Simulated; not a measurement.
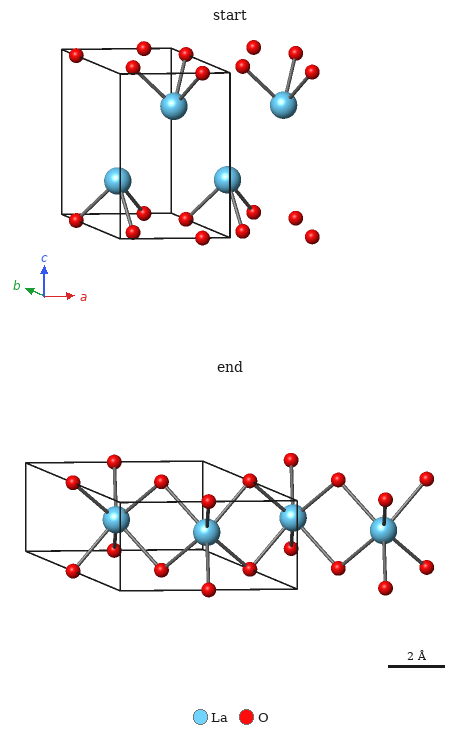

The structure of crystalline La$_{2}$O$_{3}$ (set up in P321) (coarse preliminary run) before (top) and after (bottom) a relaxation, at one scale.

The picture is a ball-and-stick view of the cell of the calculation, repeated 2 × 1 × 1 with one cell outlined, seen from a free direction.

Method: DFT PBE, scalar-relativistic, plane waves, PAW. Settings: plane-wave cutoff 420 eV; k-point mesh 6 × 6 × 4; occupations gaussian; smearing width 0.1 eV; no spin polarisation; cell and atoms relaxed; force threshold 0.05 eV/Å; at most 80 steps.

**Summarise the run.**

After 28 accepted moves (32 points after the start) the energy has fallen by 2726 meV per atom. Largest force component: 7.7 eV/Å at the start, 0.0003 eV/Å at the end. Pressure: 39.57 GPa at the start and 0.23 GPa at the end. The line search rejected the trial step at point 10 of the run, counted from 0. At 3 points the geometry stayed and the basis and grid were re-selected for the new cell (energy shift of 348 meV per atom at most each time). The largest moves relative to the cell, 1.59 Å, are those of O atoms. By element the largest moves are O 1.59 Å, La 0.82 Å. The volume changes by +39.3 %, with a = b 3.943 → 6.356 Å (+61.2 %), c 6.140 → 3.291 Å (−46.4 %). Some distances before and after: O–O 1.707 → 5.504 Å, La–La 6.140 → 3.291 Å, La–O 4.845 → 2.465 Å, La–O 2.150 → 2.465 Å. New near contacts form: La–O (4.85 → 2.46 Å). Bond angles that change, for instance: La–O–La 125.4° → 180.0°, O–La–O 74.7° → 80.3°. The space group (tolerance 0.01 Å) goes from P321 (No. 150) to P6/mmm (No. 191). The run took 39 s on 8 threads of Arm Neoverse V1 (shared host), peak memory 0.55 GiB.
